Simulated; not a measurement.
## Electronic structure of MgO$_{2}$ in real space

```
Mg O
1.0
     1.58398    0.91451    3.45688
    -1.58398    2.74354    0.00000
    -4.75195   -2.74354    0.00000
Mg O
2 4
Cartesian
  -4.7152 -0.0637 0.0000
  -1.6208 0.0637 0.0000
  -1.6191 1.8899 0.9940
  -3.1328 -0.9754 0.9940
  -1.6191 1.8899 2.4629
  -3.1328 -0.9754 2.4629
```

Space group P2/c; a point of a scan over the structure, not its minimum; a cell that goes back to a database of computed crystals (as listed there, or changed since), not necessarily the ambient phase; PAW files of the earlier set (soft_1).

Theory: DFT PBEsol, scalar-relativistic, plane waves, PAW.

Core electrons are frozen (PAW), and the valence fields are smoothed inside the atomic spheres.

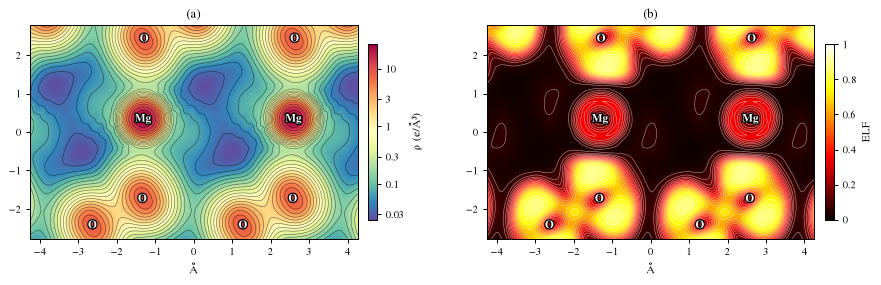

Figure 1. (a) valence electron density; (b) electron localisation function on the (010) plane of the conventional cell.

What do the fields say about this system?

The plane passes through Mg and O nuclei. O–O (1.47 Å): ρ is about 1.8 e/Å³ halfway; the ELF peaks at about 0.70 between the atoms. Mg–O (2.09 Å): ρ is about 0.35 e/Å³ halfway; the ELF peaks at about 0.90 in the valence shell of O, 0.7 Å from its nucleus, and is about 0.40 at the midpoint (a closed-shell, largely ionic contact). Between the atoms the lowest density in this plane is 0.02 e/Å³.

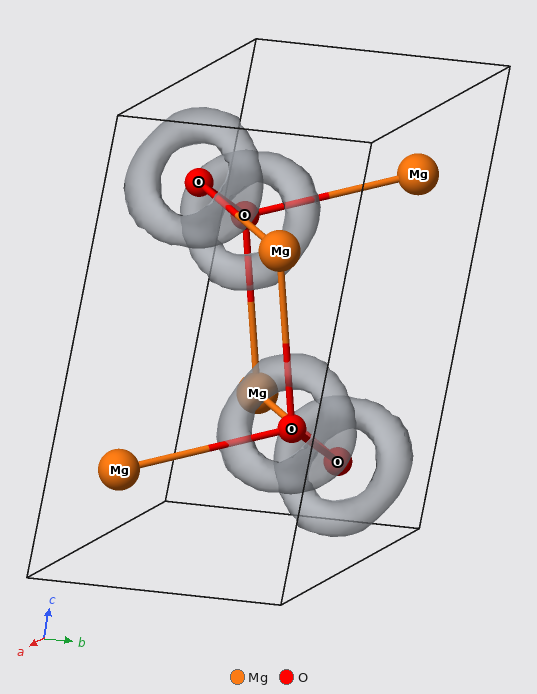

Figure 2. Isosurface of the electron localisation function at 0.85 (grey), seen slightly off an axis. Only the valence region is drawn (cores and ρ < 0.01 e/Å³ removed). Sticks mark near contacts.

Identify the bonds, lone pairs and shells in this picture.

The ELF exceeds this value in four regions wrapped around O (the valence shell of each), counted in one cell of 6 atoms. Regions shared between cells count once. Profiles from the grid: Mg–O (2.08 Å): the ELF peaks at about 0.90 in the valence shell of O, 0.6 Å from its nucleus, and is about 0.40 at the midpoint (a largely ionic contact).

Does the calculation make it a metal, or give it a gap?

It is gapped, with a Kohn–Sham gap of 2.5 eV at the computed k-points, an upper bound to the gap of this method.

Time and hardware: the PBEsol single point behind this (6 atoms in its input) took 19 s on 2 threads of Arm Neoverse N1, with a peak memory of 0.47 GiB. Launch command: `dft run input.yaml --threads 2 --pin off --max-ram 4096MiB --backend cpu --events-out ev --progress --plain --runs-dir out`. The host was shared with other jobs. The program was a development build.
